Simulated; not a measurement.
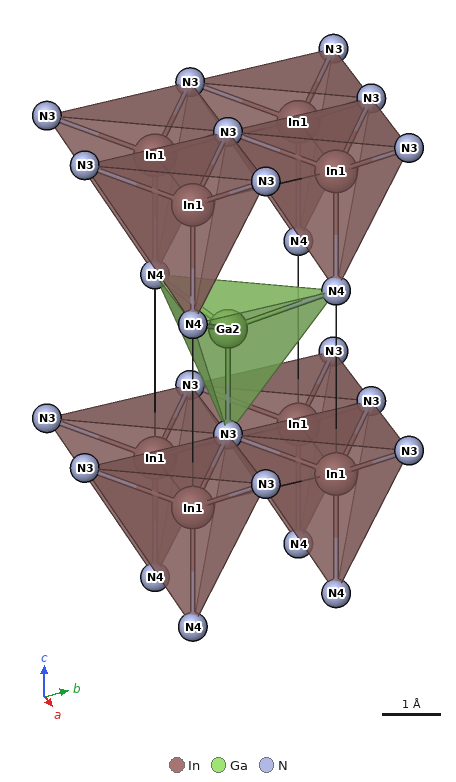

**Figure 1.** The input geometry of the first run (polyhedral view of the cell of the calculation, seen slightly off an axis; polyhedra are completed across the faces of the cell; atoms are numbered from 1 in the order of the input).

# InGaN₂: a failed or faulty run and its cure

System: InGaN₂ (4 atoms in the cell, total charge −4).
Method of the first run: DFT, LDA, plane waves, PAW, no spin polarisation.

The structure derives from a Materials Project entry. Some settings of this run were made unusual or wrong on purpose. Text and figures count atoms from 1; the logs count them from 0 in places.

### Input file, the first run
```yaml
crystal:
  lattice:
    - [3.3198468528, 0.0, 0.0]
    - [-1.6599234264, 2.8750717112, 0.0]
    - [0.0, 0.0, 5.4541365139]
  atoms:
    - { symbol: In, position: [0.0, 0.0, 0.9966211962] }
    - { symbol: Ga, position: [0.6666666667, 0.3333333333, 0.4958914691] }
    - { symbol: "N", position: [0.6666666667, 0.3333333333, 0.1465714689] }
    - { symbol: "N", position: [0.0, 0.0, 0.6025148657] }
basis:
  ecutwfc: 520.0
kpoints:
  mp_grid: { grid: [12, 12, 6] }
hamiltonian:
  xc: lda
  pseudopotentials: { kind: paw }
scf:
  occupations: { method: gaussian, width: 0.05 }
  max_iter: 75
output:
  forces: true
  eigenvalues: true
  stress: true
total_charge: -4
```

Launched with:
```bash
dft run input.yaml --threads 1 --pin off --max-ram 2048MiB --backend cpu --events-out ev --progress --plain --runs-dir out
```

Hardware: 1 thread of Arm Neoverse N1, 98 GiB of memory available, shared host.

### Output, shortened to warnings, some set-up lines, iterations and results (the first run)
```
Basis set: ecut = 520 eV, 1389 PW (Γ)
Symmetry: 6 space group operations
k-points: 100 of 864 (time reversal used)
Initial density: superposition of atomic densities (neutral atoms scaled as one to the charged cell's electrons: chi_scale 0, normalization atom), corrected by the library's trained network
[...]
SCF iter   1: F=—  HF=-9898.647304 eV  |F-HF|=—  |Δ(HF+E_count)|=         —  Δρ=8.91e-1  dr2=2.63e2  ethr=1.77e-3  ⟨swp⟩=6.2  Hψ=11962  notcnv=0
SCF iter   2: F=—  HF=-9873.930023 eV  |F-HF|=—  |Δ(HF+E_count)|=    2.47e1  Δρ=4.09e-1  dr2=6.56e1  ethr=1.77e-3  ⟨swp⟩=4.0  Hψ=8104  notcnv=0
SCF iter   3: F=—  HF=-9864.395826 eV  |F-HF|=—  |Δ(HF+E_count)|=    9.53e0  Δρ=2.15e-1  dr2=2.26e1  ethr=1.77e-3  ⟨swp⟩=3.4  Hψ=7113  notcnv=0
SCF iter   4: F=—  HF=-9858.838579 eV  |F-HF|=—  |Δ(HF+E_count)|=    5.56e0  Δρ=8.84e-2  dr2=4.44e0  ethr=1.77e-3  ⟨swp⟩=3.7  Hψ=7192  notcnv=0  defer=2
SCF iter   5: F=—  HF=-9859.199384 eV  |F-HF|=—  |Δ(HF+E_count)|=   3.61e-1  Δρ=8.74e-2  dr2=3.55e0  ethr=1.77e-3  ⟨swp⟩=2.8  Hψ=5257  notcnv=0  defer=6
SCF iter   6: F=—  HF=-9857.542714 eV  |F-HF|=—  |Δ(HF+E_count)|=    1.66e0  Δρ=2.55e-2  dr2=3.33e-1  ethr=1.77e-3  ⟨swp⟩=3.7  Hψ=5668  notcnv=0  defer=4
SCF iter   7: F=—  HF=-9857.409979 eV  |F-HF|=—  |Δ(HF+E_count)|=   1.33e-1  Δρ=4.77e-3  dr2=1.07e-2  ethr=8.33e-4  ⟨swp⟩=3.1  Hψ=5377  notcnv=0  defer=4
SCF iter   8: F=—  HF=-9857.408974 eV  |F-HF|=—  |Δ(HF+E_count)|=   1.00e-3  Δρ=2.06e-3  dr2=1.23e-3  ethr=2.67e-5  ⟨swp⟩=3.1  Hψ=4415  notcnv=0  defer=5
SCF iter   9: F=—  HF=-9857.408695 eV  |F-HF|=—  |Δ(HF+E_count)|=   2.79e-4  Δρ=9.17e-4  dr2=2.66e-4  ethr=3.07e-6  ⟨swp⟩=2.7  Hψ=4149  notcnv=0  defer=4
SCF iter  10: F=—  HF=-9857.408609 eV  |F-HF|=—  |Δ(HF+E_count)|=   8.62e-5  Δρ=1.16e-4  dr2=4.26e-6  ethr=6.64e-7  ⟨swp⟩=2.0  Hψ=4219  notcnv=0  defer=4
SCF iter  11: F=—  HF=-9857.408605 eV  |F-HF|=—  |Δ(HF+E_count)|=   3.56e-6  Δρ=2.12e-5  dr2=2.57e-7  ethr=1.06e-8  ⟨swp⟩=2.3  Hψ=4248  notcnv=0  defer=4
SCF iter  12: F=-9857.408605 eV  HF=-9857.408605 eV  |F-HF|=2.56e-9  |Δ(HF+E_count)|=   6.14e-8  Δρ=5.19e-6  dr2=8.01e-9  ethr=2.50e-10  ⟨swp⟩=6.9  Hψ=12002  notcnv=0
SCF 1 converged in 12 iterations: F = -9857.408605 eV  dr2 = 8.01e-9
SCF converged after 12 iterations
Free energy (F): -9857.408605 eV
Harris-Foulkes:  -9857.408605 eV  (|F-HF|=2.56e-9)
Internal energy: -9857.406913 eV  (E = F + TS)
E sigma→0 (E₀):  -9857.407759 eV
Entropy (-TS):   -0.001693 eV (-0.423 meV/atom)
Fermi energy:    15.083519 eV
--- Per-component energies (eV) ---
  E_band       = 35.905546
  E_kinetic    = 697.497032
  E_local      = -3196.096969  (includes V_loc(G=0)·N_el)
  E_nonlocal   = 914.041051
  E_hartree    = 1378.285019
  E_xc         = -449.255258
  E_vxc        = -373.270463  (∫ρ·V_xc dr)
  E_paw        = -6170.269498  (= ΣΔE_a)
  E_vpaw       = -762.837802  (= ΣTr[D̂ρ^β])
  E_aug_tail   = 0.000013  (compensation charges beyond the density's cutoff)
  E_ewald      = -3033.781407
  E_core_change = 2.173104  (= ΣΔE_core)
  E_smearing   = -0.001693  (= −TS)
  E_closure    = -0.000000  (closes the sum)
  E_deformation_potential = -71.810520  (in the stress; not in F)
  Σ components = -9857.408605   (vs F -9857.408605, Δ=0.00e0)
--- Forces (eV/Å), atoms counted from 1 ---
  atom   1  In    -0.00000000     0.00000000    -2.00628525
  atom   2  Ga     0.00000000    -0.00000000     0.74239537
  atom   3  N      0.00000000     0.00000000     3.11925751
  atom   4  N     -0.00000000    -0.00000000    -1.85537035
  max |Σ_I F_I| component: 2.72e-6 eV/Å
--- Stress (GPa, compression-positive) ---
       11.777523      -0.000000       0.000000
       -0.000000      11.777523       0.000000
        0.000000       0.000000      19.092686
  P = ⅓ Tr σ = 14.2159 GPa (142.159 kbar)
```

### What should be changed in this input?

The input was spoiled on purpose: a charge that the system can't hold (`total_charge`). So large a charge makes the cell unphysical, and its energy depends on the uniform background. The run converged all the same; its numbers are those of the faulty input and shouldn't be used.

A run of the same system that converges differs from this input as follows (lines with − go, lines with + come):
```diff
-  max_iter: 75
-total_charge: -4
```

### Output, shortened to warnings, some set-up lines, iterations and results (the second run)
```
Basis set: ecut = 520 eV, 1389 PW (Γ)
Symmetry: 6 space group operations
k-points: 100 of 864 (time reversal used)
Initial density: superposition of atomic densities (neutral atoms: chi_scale 0, normalization atom), corrected by the library's trained network
[...]
SCF iter   1: F=—  HF=-9912.882203 eV  |F-HF|=—  |Δ(HF+E_count)|=         —  Δρ=1.51e-2  dr2=1.19e-1  ethr=1.77e-3  ⟨swp⟩=5.9  Hψ=9809  notcnv=0
SCF iter   2: F=—  HF=-9912.849720 eV  |F-HF|=—  |Δ(HF+E_count)|=   3.25e-2  Δρ=4.31e-3  dr2=5.22e-3  ethr=3.31e-4  ⟨swp⟩=2.4  Hψ=4280  notcnv=0
SCF iter   3: F=—  HF=-9912.847997 eV  |F-HF|=—  |Δ(HF+E_count)|=   1.72e-3  Δρ=1.74e-3  dr2=9.97e-4  ethr=1.45e-5  ⟨swp⟩=2.5  Hψ=3413  notcnv=0
SCF iter   4: F=—  HF=-9912.847667 eV  |F-HF|=—  |Δ(HF+E_count)|=   3.31e-4  Δρ=4.27e-4  dr2=8.65e-5  ethr=2.77e-6  ⟨swp⟩=2.3  Hψ=3951  notcnv=0
SCF iter   5: F=—  HF=-9912.847652 eV  |F-HF|=—  |Δ(HF+E_count)|=   1.46e-5  Δρ=1.83e-4  dr2=1.66e-5  ethr=2.40e-7  ⟨swp⟩=2.5  Hψ=3427  notcnv=0
SCF iter   6: F=—  HF=-9912.847649 eV  |F-HF|=—  |Δ(HF+E_count)|=   2.84e-6  Δρ=5.30e-5  dr2=1.48e-6  ethr=4.62e-8  ⟨swp⟩=2.5  Hψ=3872  notcnv=0
SCF iter   7: F=—  HF=-9912.847649 eV  |F-HF|=—  |Δ(HF+E_count)|=   1.83e-7  Δρ=1.82e-5  dr2=1.47e-7  ethr=4.10e-9  ⟨swp⟩=2.5  Hψ=3907  notcnv=0
SCF iter   8: F=-9912.847649 eV  HF=-9912.847649 eV  |F-HF|=5.39e-9  |Δ(HF+E_count)|=   1.09e-7  Δρ=5.89e-6  dr2=1.95e-8  ethr=2.78e-10  ⟨swp⟩=5.7  Hψ=9608  notcnv=0
SCF 1 converged in 8 iterations: F = -9912.847649 eV  dr2 = 1.95e-8
SCF converged after 8 iterations
Free energy (F): -9912.847649 eV
Harris-Foulkes:  -9912.847649 eV  (|F-HF|=5.39e-9)
Internal energy: -9912.847649 eV  (E = F + TS)
E sigma→0 (E₀):  -9912.847649 eV
Fermi energy:    10.123271 eV
--- Per-component energies (eV) ---
  E_band       = -5.050103
  E_kinetic    = 622.261217
  E_local      = -3213.539989  (includes V_loc(G=0)·N_el)
  E_nonlocal   = 897.714055
  E_hartree    = 1384.541832
  E_xc         = -399.932022
  E_vxc        = -310.290641  (∫ρ·V_xc dr)
  E_paw        = -6172.284450  (= ΣΔE_a)
  E_vpaw       = -770.282908  (= ΣTr[D̂ρ^β])
  E_aug_tail   = 0.000013  (compensation charges beyond the density's cutoff)
  E_ewald      = -3033.781407
  E_core_change = 2.173104  (= ΣΔE_core)
  E_smearing   = -0.000000  (= −TS)
  E_closure    = 0.000000  (closes the sum)
  Σ components = -9912.847649   (vs F -9912.847649, Δ=0.00e0)
--- Forces (eV/Å), atoms counted from 1 ---
  atom   1  In     0.00000000    -0.00000000    -0.00073984
  atom   2  Ga    -0.00000000     0.00000000     0.00026633
  atom   3  N      0.00000000     0.00000000    -0.00027602
  atom   4  N      0.00000000    -0.00000000     0.00075906
  max |Σ_I F_I| component: 9.53e-6 eV/Å
--- Stress (GPa, compression-positive) ---
       -0.002309      -0.000000       0.000000
        0.000000      -0.002309      -0.000000
        0.000000      -0.000000      -0.003486
  P = ⅓ Tr σ = -0.0027 GPa (-0.027 kbar)
```

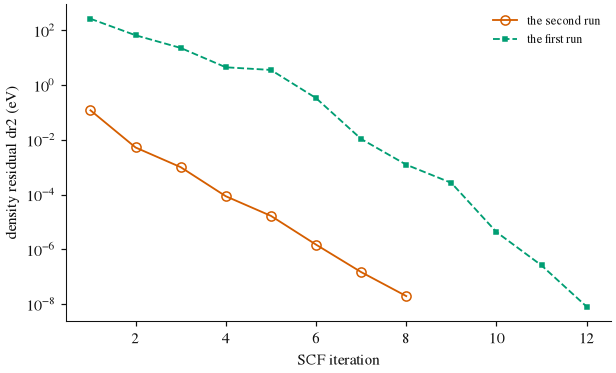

**Figure 2.** Convergence of the two runs: density residual dr2 against the SCF iteration. The second run takes 8 iterations in all, and the first run takes 12.

### The two runs side by side

```csv
quantity,the first run,the second run
outcome,converged,converged
free energy per atom (eV),−2464.3522,−2478.2119
"energy per atom, smearing taken to zero (eV)",−2464.3519,−2478.2119
gap on the mesh (eV),0.00,0.46
pressure (GPa),14.22,0.00
largest force (eV/Å),3.119,0.001
SCF iterations,12,8
irreducible k-points,100,100
plane waves at Γ,1389,1389
wall time (shared host),53 s,32 s
```

The total energies belong to different systems, so their difference says nothing on which is more stable or more accurate. A gap of 0.46 eV opens on the mesh, where the first run has none. The pressure goes from 14.22 to 0.00 GPa. The largest force goes from 3.119 to 0.001 eV/Å. A charged cell is computed with a uniform neutralising background, so its energy and pressure depend on the cell and aren't those of a real crystal. The SCF takes 8 iterations against 12. On the same kind of shared host the second run took about 0.6 times as long.
